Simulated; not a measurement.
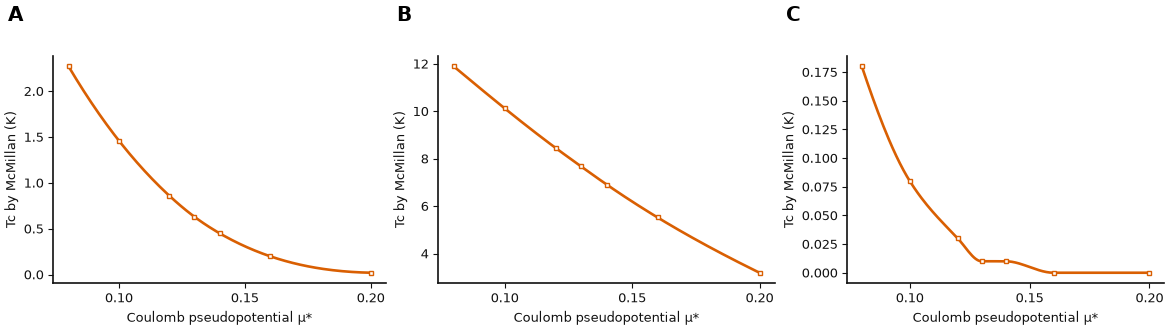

Each panel shows the Tc by McMillan against Coulomb pseudopotential μ* for one of these solids: HfB, Fm-3m (No. 225), 13.7 Å³/atom; HfN, Fm-3m (No. 225), 11.4 Å³/atom; TePtSe, P3m1 (No. 156), 21.9 Å³/atom.

Calculation: plane-wave density functional theory, PAW datasets, Methfessel-Paxton smearing 0.2 eV: electron-phonon coupling from a displaced supercell and closed forms of the transition temperature against the Coulomb pseudopotential; spin fluctuations left out. Level: PBEsol, no spin polarisation.

**Match the panels to the solids.**

A is HfB (Tc by McMillan from 0.02 K to 2.27 K); B is HfN (Tc by McMillan from 3.19 K to 11.89 K); C is TePtSe (Tc by McMillan from 0.00 K to 0.18 K).

For HfB, limits of the calculation: no spin-orbit coupling, which matters for these elements; not converged in the fine mesh; small supercell, couplings not converged in it.

For HfN, limits of the calculation: no spin-orbit coupling, which matters for these elements; not converged in the fine mesh; small supercell, couplings not converged in it.

For TePtSe, limits of the calculation: no spin-orbit coupling, which matters for these elements; not converged in the fine mesh; small supercell, couplings not converged in it.

Timing: 3 timed runs behind this (PBEsol phonon) took 49 s to 5.7 min of wall time each, on 8 threads of various Intel Xeon processors. Launch command: `dft run input.yaml --threads 8 --pin off --max-ram 15360MiB --backend cpu --events-out ev --progress --plain --runs-dir out`. The hosts were shared, and the program was a development build.
